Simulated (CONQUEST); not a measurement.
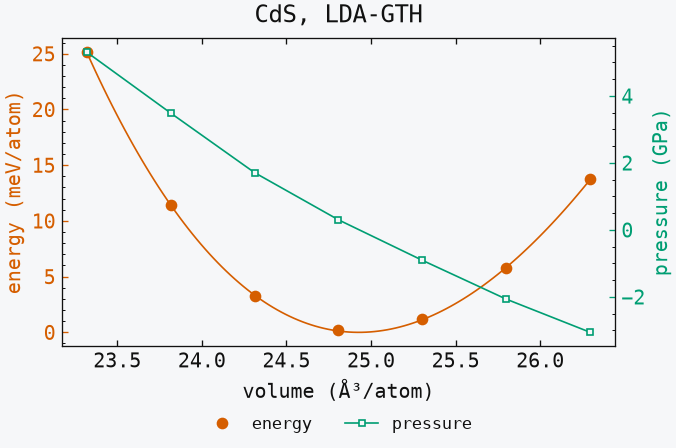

How it was computed, with CONQUEST 1.3: DFT in numerical atomic orbitals with pseudopotentials, no spin polarisation; energies at scaled volumes of the given cell, shape and fractions fixed, counted from the fit's minimum, third-order Birch-Murnaghan fit. Level: LDA-GTH.

- k mesh: 6×6×4
- occupations: Methfessel–Paxton
- smearing width: 0.1 eV
- potentials: PseudoDojo NC LDA
- program settings: basis SZP, grid points 32,32,48

Cell as given: a = 4.125 Å, b = 4.125 Å, c = 5.833 Å, α = 90.00°, β = 90.00°, γ = 90.00°; 4 atoms.

Caption: Energy and pressure against volume for CdS, space group F-43m (No. 216).

A third-order Birch–Murnaghan fit gives V0 = 24.93 Å³/atom, B0 = 66.4 GPa and B′ = 6.1. The energy is 25.13 meV/atom at volume 23.32 Å³/atom and 13.74 meV/atom at 26.30 Å³/atom; the lowest computed point is at volume 24.81 Å³/atom (0.18 meV/atom), and no other minimum shows. The pressure falls from 5.31 GPa at volume 23.32 Å³/atom to −3.06 GPa at 26.30 Å³/atom, and changes sign near 24.93 Å³/atom.

Note: small atomic basis.

The LDA-GTH equation of state behind this needed 65 s (wall time) on one thread of AMD EPYC 9R45 (Zen 5). The host was shared with other jobs.
